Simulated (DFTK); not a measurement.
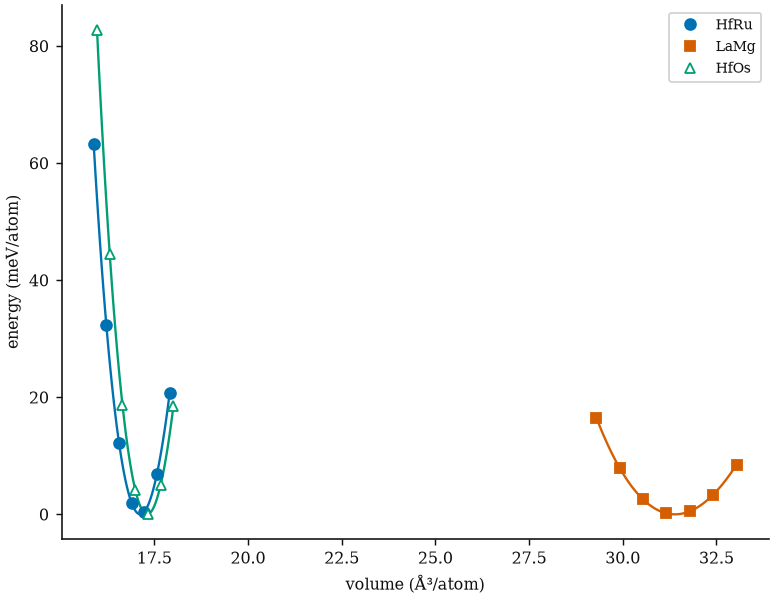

The figure shows the energy against volume, with one curve for each compound, for HfOs, HfRu and LaMg (all in space group Pm-3m (No. 221)).

How it was computed, with DFTK 0.8.2: plane-wave DFT, no spin polarisation; energies at scaled volumes of the given cell, shape and fractions fixed, counted from the fit's minimum, third-order Birch-Murnaghan fit. Level: PBE.

```csv
setting,value
occupations,Fermi–Dirac
smearing width,0.05 eV
potentials,dojo.nc.sr.pbe.v0_4_1.standard
```

Settings that differ: HfRu: wave cutoff 1140 eV, k mesh 8×8×8; LaMg: wave cutoff 1500 eV, k mesh 7×7×7; HfOs: wave cutoff 1010 eV, k mesh 8×8×8.

Order the curves by fitted equilibrium volume, smallest first.

Answer. HfRu 17.124, HfOs 17.310, LaMg 31.393 Å³/atom.

Order the curves by fitted bulk modulus, smallest first.

Answer. LaMg 34.1, HfRu 198.2, HfOs 223.6 GPa.

Run times: 3 timed runs behind this (PBE equation of state; inputs of 2 atoms) needed 9.9 to 46 min of wall time each, on one thread of various AMD EPYC and Intel Xeon processors. Launch command: `julia --threads=1 run.jl`. The hosts were shared, so the times are rough.
